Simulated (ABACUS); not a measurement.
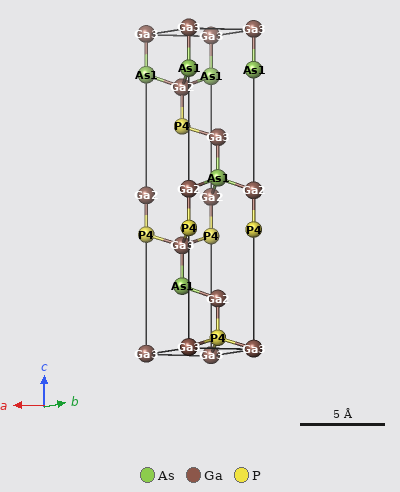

**Figure 1.** The structure (ball-and-stick view of the cell 3 times as large as that of the calculation, set on its symmetry axes, seen at an oblique angle; atoms are numbered from 1 in the order of the input). Near neighbours in the crystal (not all of them lie inside the picture): As has 4 Ga at 2.44 to 2.47 Å; Ga has 3 As at 2.44 Å and 1 P at 2.37 Å; Ga has 1 As at 2.47 Å and 3 P at 2.41 Å; P has 4 Ga at 2.37 to 2.41 Å.

**Ga$_{2}$AsP: single-point calculation at one volume of an equation of state (part 1 of 2)**

Ga$_{2}$AsP (R3m, 4 atoms in the cell), computed with Kohn-Sham DFT of a periodic cell, PBE, PseudoDojo NC SR 0.4.1 PBE standard, no spin polarisation (ABACUS 3.10.1).

The structure derives from a Materials Project entry. It belongs to a series of runs on one base structure; here: volume scaled by 1.02.

The program's output
```
ABACUS v3.10.1

               Atomic-orbital Based Ab-initio Computation at UStc

 ------------------------------------------------------------------------------------

 READING GENERAL INFORMATION
                           global_out_dir = OUT.Ga2AsP/
                           global_in_card = INPUT
                               pseudo_dir = ./
                              orbital_dir =
                                    DSIZE = 4
                                    GSIZE = 1

 READING UNITCELL INFORMATION
                                    ntype = 3
                  lattice constant (Bohr) = 1.88973
              lattice constant (Angstrom) = 1

 READING ATOM TYPE 1
                               atom label = As
                      L=0, number of zeta = 1
                      L=1, number of zeta = 1
                      L=2, number of zeta = 1
             number of atom for this type = 1

 READING ATOM TYPE 2
                               atom label = Ga
                      L=0, number of zeta = 1
                      L=1, number of zeta = 1
                      L=2, number of zeta = 1
             number of atom for this type = 2

 READING ATOM TYPE 3
                               atom label = P
                      L=0, number of zeta = 1
                      L=1, number of zeta = 1
                      L=2, number of zeta = 1
             number of atom for this type = 1

                        TOTAL ATOM NUMBER = 4
DIRECT COORDINATES
    atom                   x                   y                   z     mag                  vx                  vy                  vz
taud_As1            0.8750665300        0.8750665300        0.8750665300  0.0000        0.0000000000        0.0000000000        0.0000000000
taud_Ga1            0.4975089600        0.4975089600        0.4975089600  0.0000        0.0000000000        0.0000000000        0.0000000000
taud_Ga2            0.0024443000        0.0024443000        0.0024443000  0.0000        0.0000000000        0.0000000000        0.0000000000
taud_P1            0.3749802200        0.3749802200        0.3749802200  0.0000        0.0000000000        0.0000000000        0.0000000000

                          Volume (Bohr^3) = 590.896
                             Volume (A^3) = 87.5616

 Lattice vectors: (Cartesian coordinate: in unit of a_0)
             +1.97812            +1.14207            +6.45976
             -1.97812            +1.14207            +6.45976
                   +0            -2.28414            +6.45976
 Reciprocal vectors: (Cartesian coordinate: in unit of 2 pi/a_0)
            +0.252765           +0.145934          +0.0516015
            -0.252765           +0.145934          +0.0516015
                   +0           -0.291868          +0.0516015
 The esolver type has been set to : ksdft_pw

                PAO radial cut off (Bohr) = 10

 Read in pseudopotential file is As.upf
                     pseudopotential type = NC
          exchange-correlation functional = PBE
                 nonlocal core correction = 1
                        valence electrons = 15
                                     lmax = 2
                           number of zeta = 3
                     number of projectors = 6
                           L of projector = 0
                           L of projector = 0
                           L of projector = 1
                           L of projector = 1
                           L of projector = 2
                           L of projector = 2
                PAO radial cut off (Bohr) = 10

 Read in pseudopotential file is Ga.upf
                     pseudopotential type = NC
          exchange-correlation functional = PBE
                 nonlocal core correction = 1
                        valence electrons = 13
                                     lmax = 2
                           number of zeta = 3
                     number of projectors = 6
                           L of projector = 0
                           L of projector = 0
                           L of projector = 1
                           L of projector = 1
                           L of projector = 2
                           L of projector = 2
                PAO radial cut off (Bohr) = 10

 Read in pseudopotential file is P.upf
                     pseudopotential type = NC
          exchange-correlation functional = PBE
                 nonlocal core correction = 1
                        valence electrons = 5
                                     lmax = 2
                           number of zeta = 2
                     number of projectors = 6
                           L of projector = 0
                           L of projector = 0
                           L of projector = 1
                           L of projector = 1
                           L of projector = 2
                           L of projector = 2
     initial pseudo atomic orbital number = 31

 SETUP THE ELECTRONS NUMBER
            electron number of element As = 15
      total electron number of element As = 15
            electron number of element Ga = 13
      total electron number of element Ga = 26
             electron number of element P = 5
       total electron number of element P = 5
            AUTOSET number of electrons:  = 46
                           occupied bands = 23
                                   NBANDS = 28
                                   NLOCAL = 36

%%%%%%%%%%%%%%%%%%%%%%%%%%%%%%%%%%%%%%%%%%%%%%%%%%%%%%%%%%%%%%%%%%%%%%%%%%%%%%%%%%%%%%%%%%%%%%%%%%%%%%%%%%
 Warning: the number of valence electrons in pseudopotential > 5 for As: [Ar] 3d10 4s2 4p3
 Warning: the number of valence electrons in pseudopotential > 3 for Ga: [Ar] 3d10 4s2 4p1
 Pseudopotentials with additional electrons can yield (more) accurate outcomes, but may be less efficient.
 If you're confident that your chosen pseudopotential is appropriate, you can safely ignore this warning.
%%%%%%%%%%%%%%%%%%%%%%%%%%%%%%%%%%%%%%%%%%%%%%%%%%%%%%%%%%%%%%%%%%%%%%%%%%%%%%%%%%%%%%%%%%%%%%%%%%%%%%%%%%

 SETUP THE PLANE WAVE BASIS
 energy cutoff for charge/potential (unit:Ry) = 336
            fft grid for charge/potential = [ 75, 75, 75 ]
                        fft grid division = [ 1, 1, 1 ]
        big fft grid for charge/potential = [ 75, 75, 75 ]
                                     nbxx = 421875
                                     nrxx = 421875

 SETUP PLANE WAVES FOR CHARGE/POTENTIAL
                    number of plane waves = 61511
                         number of sticks = 2477

 PARALLEL PW FOR CHARGE/POTENTIAL
     PROC   COLUMNS(POT)             PW
        1           2477          61511
 --------------- sum -------------------
        1           2477          61511
                            number of |g| = 4402
                                  max |g| = 30.3786
                                  min |g| = 0

----------- Double Check Mixing Parameters Begin ------------
mixing_type: broyden
mixing_beta: 0.7
mixing_gg0: 1
mixing_gg0_min: 0.1
mixing_ndim: 8
----------- Double Check Mixing Parameters End ------------

 LATTICE VECTORS: (CARTESIAN COORDINATE: IN UNIT OF A0)
             +1.97812            +1.14207            +6.45976
             -1.97812            +1.14207            +6.45976
                   +0            -2.28414            +6.45976
                       right hand lattice = 1
                                   NORM_A = 6.8517
                                   NORM_B = 6.8517
                                   NORM_C = 6.8517
                           ALPHA (DEGREE) = 33.5609
                           BETA  (DEGREE) = 33.5609
                           GAMMA (DEGREE) = 33.5609

 The lattice vectors have been changed (STRU_SIMPLE.cif)

(for optimal symmetric configuration:)
                             BRAVAIS TYPE = 7
                     BRAVAIS LATTICE NAME = 07. Rhombohedral (Trigonal) cell
                                    ibrav = 7
                                    IBRAV = 7
                                  BRAVAIS = TRIGONAL (RHOMBOEDRIC) CELL
                       LATTICE CONSTANT A = 6.8517
                               COS(ALPHA) = 0.833298
Original cell was already a primitive cell.
                        ROTATION MATRICES = 12
              PURE POINT GROUP OPERATIONS = 6
                   SPACE GROUP OPERATIONS = 6
                                       C2 = 0
                                       C3 = 2
                                       C4 = 0
                                       C6 = 0
                                       S1 = 3
                                       S3 = 0
                                       S4 = 0
                                       S6 = 0
                              POINT GROUP = C_3v
                                       C2 = 0
                                       C3 = 2
                                       C4 = 0
                                       C6 = 0
                                       S1 = 3
                                       S3 = 0
                                       S4 = 0
                                       S6 = 0
               POINT GROUP IN SPACE GROUP = C_3v

 SETUP K-POINTS
                                    nspin = 1
                   Input type of k points = Monkhorst-Pack(Gamma)
                                   nkstot = 512
                       right hand lattice = 1
(for reciprocal lattice: )
                             BRAVAIS TYPE = 7
                     BRAVAIS LATTICE NAME = 07. Rhombohedral (Trigonal) cell
                                    ibrav = 7
                       right hand lattice = 1
(for k-lattice: )
                             BRAVAIS TYPE = 7
                     BRAVAIS LATTICE NAME = 07. Rhombohedral (Trigonal) cell
                                    ibrav = 7
                       right hand lattice = 1
                        ROTATION MATRICES = 12
                               nkstot_ibz = 65
K-POINTS REDUCTION ACCORDING TO SYMMETRY
     IBZ    DIRECT_X    DIRECT_Y    DIRECT_Z  WEIGHT  ibz2bz
       1  0.00000000  0.00000000  0.00000000  0.0020       0
       2  0.12500000  0.00000000  0.00000000  0.0117       1
       3  0.25000000  0.00000000  0.00000000  0.0117       2
       4  0.37500000  0.00000000  0.00000000  0.0117       3
       5  0.50000000  0.00000000  0.00000000  0.0059       4
       6  0.12500000  0.12500000  0.00000000  0.0117       9
       7  0.25000000  0.12500000  0.00000000  0.0234      10
       8  0.37500000  0.12500000  0.00000000  0.0234      11
       9  0.50000000  0.12500000  0.00000000  0.0234      12
      10 -0.12500000  0.37500000  0.00000000  0.0234      13
      11 -0.12500000  0.25000000  0.00000000  0.0234      14
      12 -0.12500000  0.12500000  0.00000000  0.0117      15
      13  0.25000000  0.25000000  0.00000000  0.0117      18
      14  0.37500000  0.25000000  0.00000000  0.0234      19
      15  0.50000000  0.25000000  0.00000000  0.0234      20
      16 -0.25000000  0.37500000  0.00000000  0.0234      21
      17 -0.25000000  0.25000000  0.00000000  0.0117      22
      18  0.37500000  0.37500000  0.00000000  0.0117      27
      19  0.50000000  0.37500000  0.00000000  0.0234      28
      20 -0.37500000  0.37500000  0.00000000  0.0117      29
      21  0.50000000  0.50000000  0.00000000  0.0059      36
      22  0.12500000  0.12500000  0.12500000  0.0039      73
      23  0.12500000  0.12500000  0.25000000  0.0117      74
      24  0.12500000  0.12500000  0.37500000  0.0117      75
      25  0.50000000  0.12500000  0.12500000  0.0117      76
      26 -0.12500000  0.37500000 -0.12500000  0.0117      77
      27 -0.25000000  0.12500000  0.12500000  0.0117      78
      28 -0.12500000  0.12500000  0.12500000  0.0117      79
      29  0.25000000  0.25000000  0.12500000  0.0117      82
      30  0.37500000  0.25000000  0.12500000  0.0234      83
[... 35 further k points ...]

                               nkstot now = 65
[... K-POINTS DIRECT COORDINATES: 65 rows ...]

           k-point number in this process = 17
       minimum distributed K point number = 16
[... stars of the k points ...]

[... K-POINTS CARTESIAN COORDINATES: 17 rows ...]

[... K-POINTS DIRECT COORDINATES: 17 rows ...]

 SETUP PLANE WAVES FOR WAVE FUNCTIONS
     energy cutoff for wavefunc (unit:Ry) = 84
              fft grid for wave functions = [ 75, 75, 75 ]
                    number of plane waves = 9085
                         number of sticks = 689

 PARALLEL PW FOR WAVE FUNCTIONS
     PROC   COLUMNS(POT)             PW
        1            689           9085
 --------------- sum -------------------
        1            689           9085

 SETUP NONLOCAL PSEUDOPOTENTIALS IN PLANE WAVE BASIS
 As non-local projectors:
 projector 1 L=0
 projector 2 L=0
 projector 3 L=1
 projector 4 L=1
 projector 5 L=2
 projector 6 L=2
 Ga non-local projectors:
 projector 1 L=0
 projector 2 L=0
 projector 3 L=1
 projector 4 L=1
 projector 5 L=2
 projector 6 L=2
 P non-local projectors:
 projector 1 L=0
 projector 2 L=0
 projector 3 L=1
 projector 4 L=1
 projector 5 L=2
 projector 6 L=2
      TOTAL NUMBER OF NONLOCAL PROJECTORS = 72

 Init Non-Local PseudoPotential table :
 Init Non-Local-Pseudopotential done.

                                     npwx = 7710

 Make real space PAO into reciprocal space.
       max mesh points in Pseudopotential = 1001
     dq(describe PAO in reciprocal space) = 0.01
                                    max q = 1104

 number of pseudo atomic orbitals for As is 3
WARNING: norm of atomic wavefunction # 3 of atomic type As is 0.99996, renormalized

 number of pseudo atomic orbitals for Ga is 3
WARNING: norm of atomic wavefunction # 2 of atomic type Ga is 0.999997, renormalized
WARNING: norm of atomic wavefunction # 3 of atomic type Ga is 0.998668, renormalized

 number of pseudo atomic orbitals for P is 2
WARNING: norm of atomic wavefunction # 2 of atomic type P is 0.999977, renormalized

 -------------------------------------------
 SELF-CONSISTENT
 -------------------------------------------

                                 init_chg = atomic

 PW ALGORITHM --------------- ION=   1  ELEC=   1--------------------------------

 Notice: Threshold on eigenvalues was too large.
 hsover_error=0.46 > DRHO=0.119564
 Origin diag ethr = 0.01
 New diag ethr = 0.000259922

 Density error is 0.121055367687
                          Error Threshold = 0.000259921732006
----------------------------------------------------------
     Energy           Rydberg                 eV
----------------------------------------------------------
 E_KohnSham     -531.9622748423      -7237.7180588975
 E_Harris       -532.4557643197      -7244.4323276926
 E_Fermi        0.5933320692         8.0726969473
----------------------------------------------------------

 PW ALGORITHM --------------- ION=   1  ELEC=   2--------------------------------

 Density error is 0.0118185036754
                          Error Threshold = 0.000263163842798
----------------------------------------------------------
     Energy           Rydberg                 eV
----------------------------------------------------------
 E_KohnSham     -531.9832004996      -7238.0027670706
 E_Harris       -531.1725034592      -7226.9726679704
 E_Fermi        0.6190073688         8.4220273196
----------------------------------------------------------

 PW ALGORITHM --------------- ION=   1  ELEC=   3--------------------------------

 Density error is 0.00115823427859
                          Error Threshold = 2.56923992944e-05
```

Run time: the PBE equation of state behind this (4 atoms in its input) took 2.2 min on 4 MPI ranks of Intel Xeon 6975P-C (Granite Rapids). Command: `OMP_NUM_THREADS=1 mpirun -np 4 abacus > log`. The host was shared, so the time is rough.
